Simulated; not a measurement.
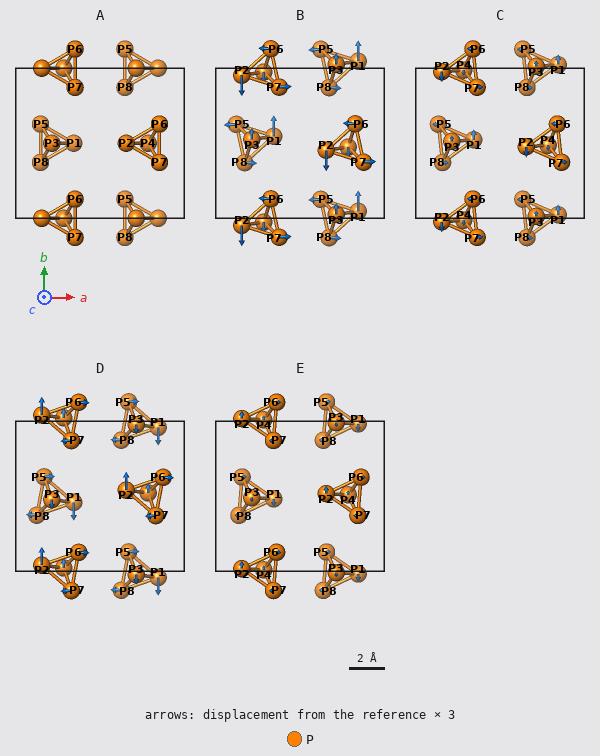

A scan of crystalline P (C2/m): a normal mode at the zone centre is frozen in with the cell fixed, the amplitude being the largest displacement of an atom. Style: ball-and-stick. Shown: the conventional cell (2 times the calculation's cell), along the c axis. Blue arrows: displacements from the reference. Lengths and directions refer to the drawn axes.

Level of theory: DFT r2SCAN, scalar-relativistic, plane waves, PAW. Settings: plane-wave cutoff 500 eV; k-point mesh 4 × 4 × 4; occupations gaussian; smearing width 0.05 eV; no spin polarisation. Energies (free energies at the smearing named) are counted from the relaxed crystal.

Question: Rank the frames from lowest to highest energy.

Answer: Lowest first: A (the amplitude 0.00 Å, 0.0 meV/cell), E (the amplitude 0.15 Å, 6.0 meV/cell), C (the amplitude −0.20 Å, 13.9 meV/cell), D (the amplitude 0.35 Å, 86.6 meV/cell), B (the amplitude −0.40 Å, 137.4 meV/cell). Over the whole scan: the harmonic wavenumber of the mode is 26 cm⁻¹, a stable vibration. The lowest computed point lies at the amplitude 0.00 Å (0.0 meV/cell). The end points stand at 137.4 meV/cell (−0.40 Å) and 137.4 meV/cell (0.40 Å). The well is symmetric. The distortion takes the space group from C2/m to P-1.

Limits of the set-up: without a dispersion correction the spacing of layers or molecules that only dispersion holds together is unreliable.

Wall times, where recorded: r2SCAN single point (9 runs, 8 atoms), 11 to 17 s each; r2SCAN phonon run, 4.2 min. They ran on 2 threads of AMD EPYC 7R32 (Zen 2). Launch command: `dft run input.yaml --threads 2 --pin off --max-ram 5120MiB --backend cpu --events-out ev --progress --plain --runs-dir out`. The times give a sense of scale, and aren't a controlled comparison. The hosts were shared, and the program was a development build.
